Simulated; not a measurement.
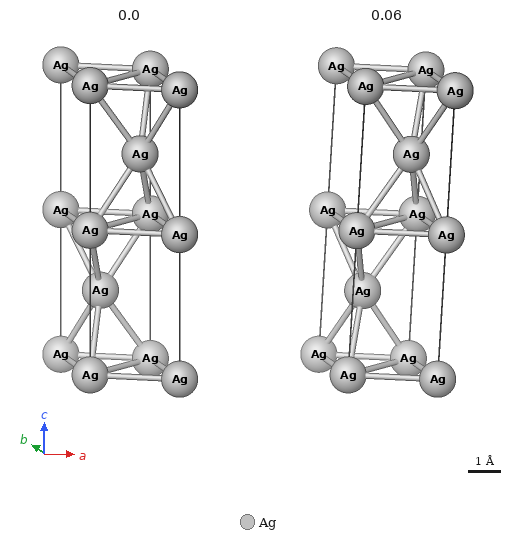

Solid Ag (set up in P6_3/mmc), under shear of c along a (cell held, atoms relaxed), with energies (extrapolated to zero smearing) counted from the relaxed crystal, which is the row at zero. The picture shows the first and the last member. The picture is a ball-and-stick view of the cell of the calculation, seen slightly off an axis.

Computed with an electronic-structure code: DFT PBE, scalar-relativistic, plane waves, PAW. (plane-wave cutoff 420 eV; k-point mesh 24 × 24 × 6; occupations gaussian; smearing width 0.1 eV; no spin polarisation; atoms relaxed in a fixed cell; force threshold 0.008 eV/Å)

| strain | energy (meV/atom) | a (Å) | c (Å) |
| --- | --- | --- | --- |
| 0.0 | 0.00 | 2.934 | 9.583 |
| 0.01 | 0.14 | 2.934 | 9.583 |
| 0.02 | ? | ? | ? |
| 0.03 | 1.25 | 2.934 | 9.587 |
| 0.04 | 2.16 | 2.934 | 9.590 |
| 0.06 | 4.67 | 2.934 | 9.600 |

Question: Fill in the missing row.

Answer: A parabola through three neighbouring rows (0.0, 0.01, 0.03) gives, with Lagrange weights, (−0.3333)(0.00) + (1.0000)(0.14) + (0.3333)(1.25) = 0.56 meV/atom. The calculation gives 0.56 meV/atom (a = 2.934 Å, c = 9.585 Å). The estimate is right to the digits shown. From the first member to the last: Ag–Ag 2.934 → 3.015 Å, Ag–Ag 2.934 → 2.872 Å, Ag–Ag 2.934 → 2.924 Å.

The whole series:

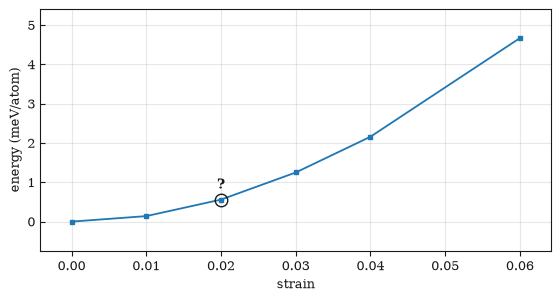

Wall times with 4 atoms in the input, where recorded: PBE single point, 18 s; PBE relaxation (5 runs), 2.1 to 2.9 min each. They ran on one thread of Intel Xeon Platinum 8488C (Sapphire Rapids). Launch command: `dft run input.yaml --threads 1 --pin off --max-ram 2560MiB --backend cpu --events-out ev --progress --plain --runs-dir out`. This isn't a like-for-like benchmark. The hosts were shared, so the times are rough. The program was a development build.
